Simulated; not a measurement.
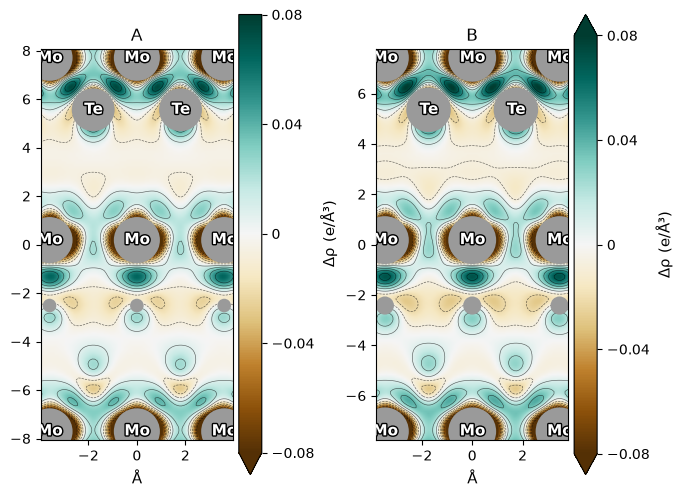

Te2Mo: deformation density on the (101̄) plane of the conventional cell at two volumes, with the same fractional coordinates and one colour scale. Grey discs cover the cores.

Space group P2_1/m.

Level of theory: DFT PBE, scalar-relativistic, plane waves, PAW.

Question: Which panel is the larger cell, by how much, and what changes?

Answer: A is the larger cell: A has 112 % of the volume of B.
From B to A, Mo–Te goes from 2.70 to 2.80 Å, and Δρ at its midpoint from +0.081 to +0.076 e/Å³.
The pressure is 2.5 GPa in B and −6.6 GPa in A.
Bader charges in B: Te −0.28 and Mo +0.55 e; in A: Te −0.30 and Mo +0.60 e.
The rearranged charge is 0.26 e an atom in B and 0.26 e in A.
The scaled cell isn't relaxed: forces reach 1.3 eV/Å.

Of two timed runs behind this (inputs of 12 atoms), the shorter needed 53 s of wall time and the longer 55 s, on 2 threads of Intel Xeon 6975P-C (Granite Rapids). The hosts were shared with other jobs. The program was a development build.
